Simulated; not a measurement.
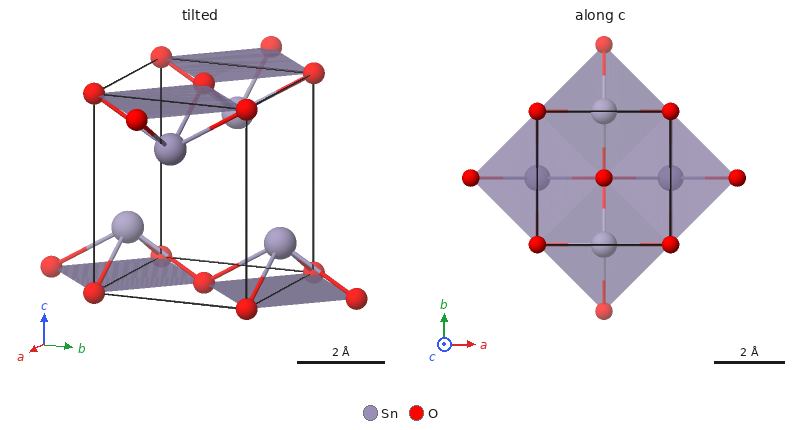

Polyhedral representation of a periodic structure, projected slightly off an axis and along the c axis. The edges of the conventional unit cell are marked. Some atoms of the next cells are drawn as well.

SnO, space group P4/nmm (No. 129), a = 3.840 Å, b = 3.840 Å, c = 4.728 Å, α = 90.00°, β = 90.00°, γ = 90.00°. The model was built from a structure based on an entry of the Crystallography Open Database. The cell was then strained or its atoms displaced on purpose. It was run through an electronic-structure code as a DFT input.

This one geometry was computed with an electronic-structure code (DFT, plane waves, PAW) at three levels of theory: r2SCAN, HSE06 and PBE.

Question: Which level gives the highest pressure at this volume, and what does that say about its equilibrium volume?

Answer: Highest: PBE (3.8 GPa), which points to the largest equilibrium volume. Lowest, with the smallest volume: r2SCAN (-0.4 GPa) and HSE06 (-0.7 GPa). Levels within 0.5 GPa of each other can't be told apart.

Question: How does the band gap change with the level of theory?

Answer: PBE: a gap of 0.13 eV, indirect; r2SCAN: a gap of 0.28 eV, indirect; HSE06: a gap of 0.52 eV, indirect.

Question: Collect the results in a table.

Answer:
| level | cutoff (eV) | k-mesh of the run's cell | gap (eV) | pressure (GPa) |
| --- | --- | --- | --- | --- |
| r2SCAN | 500 | 6×6×6 | 0.28 | -0.4 |
| HSE06 | 420 | 4×4×4 | 0.52 | -0.7 |
| PBE | 420 | 6×6×6 | 0.13 | 3.8 |

Gaps are taken on the k-mesh, the band path or extra points of each run.

Wall time of the runs with 4 atoms in the input: PBE single point, 1.4 s; r2SCAN single point, 3.6 s; HSE06 single point, 34 s. They ran on 4 threads of Arm Neoverse V1. Launch command: `dft run input.yaml --threads 4 --pin off --max-ram 5529MiB --backend cpu --events-out ev --progress --plain --runs-dir out`. Each time covers all that its run computed. The hosts were shared, so the times are rough. The program was a development build.
